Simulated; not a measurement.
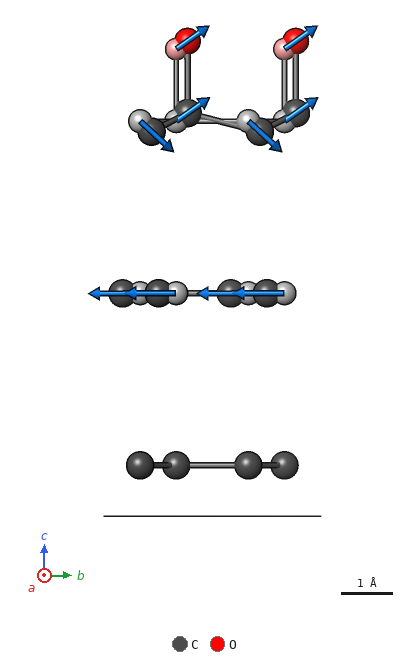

A constrained relaxation of a slab of composition C$_{6}$O (cut from the Fmmm phase). The starting structure is drawn faded, the final one solid; blue arrows show the displacements, 3 times their true length.

A ball-and-stick model of the 3 × 2 repeat of the cell, outlined in the plane, without the vacuum, seen along the a axis.

Case: O put at a top C site. The slab is the (0 0 1) face of C with O on it. 2 atoms are held fixed.

All numbers below come from DFT PBE+D3(BJ), scalar-relativistic, plane waves, PAW.

Input file:
```yaml
crystal:
  lattice:
    - [2.4656258796, 0.0, 0.0]
    - [-1.2328129398, 2.1341717713, 0.0]
    - [0.0, 0.0, 25.7842703304]
  atoms:
    - { symbol: C, position: [0.6666996624, 0.3333993247, 0.3296583495] }
    - { symbol: C, position: [0.3333003376, 0.6666006753, 0.3296583495] }
    - { symbol: C, position: [0.1666996624, 0.3333993247, 0.4612166648] }
    - { symbol: C, position: [0.8333003376, 0.6666006753, 0.4612166648] }
    - { symbol: C, position: [0.6666996624, 0.3333993247, 0.59277498] }
    - { symbol: C, position: [0.3333003376, 0.6666006753, 0.59277498] }
    - { symbol: O, position: [0.3333003376, 0.6666006753, 0.6478473161], spin: 2.0 }
basis:
  ecutwfc: 420
kpoints:
  mp_grid: { grid: [12, 12, 1] }
hamiltonian:
  xc: pbe
  dispersion: d3bj
scf:
  occupations: { method: gaussian, width: 0.05 }
output:
  forces: true
  eigenvalues: true
  populations: true
  write_density: true
  write_potential: true
  elf: true
  volumetric_format: npy
magnetization:
  spin_polarized: true
relax:
  adjacent_minimum: "off"
  f_tol: 0.03
  max_steps: 70
  constraints: [{ sites: [0, 1] }]
efield:
  axis: 3
  dipole_correction: true
  ramp_width: 0.04
```

Run as
```bash
dft run input.yaml --threads 1 --pin off --max-ram 2560MiB --backend cpu --events-out ev --progress --plain --runs-dir out
```

Q: What did the optimiser do to the structure, and how much energy did it gain?

A: After 9 accepted moves (11 points after the start) the energy has fallen by 0.657 eV per cell of the calculation. Largest force component: 3.2 eV/Å at the start, 0.016 eV/Å at the end. The line search rejected the trial step at point 3 of the run, counted from 0. 1 step only repeated the SCF at the same geometry. The forces were under the threshold at step 7 (counted from 0), but the run went on from there. The largest moves, 0.35 Å, are those of C3 and C4. C3 goes within the plane. Largest moves by element: C 0.35 Å, O 0.27 Å. The cell stays as it was. Some distances before and after: C5–C6 1.423 → 1.470 Å. Among the angles between lasting bonds that change: C5–C6–O7 90.0° → 104.6°, C5–C6–O7 90.0° → 104.4°, C6–C5–C6 120.0° → 114.0°. The program noted that the starting moments weren't kept. The run took 8.5 min on 1 thread of Intel(R) Xeon(R) Platinum 8259CL CPU @ 2.50GHz (Skylake/Cascade Lake) (shared host), peak memory 0.58 GiB.

Limits of the set-up: the periodic images lie only 2.5 Å apart, so the values are limited by the cell's size.
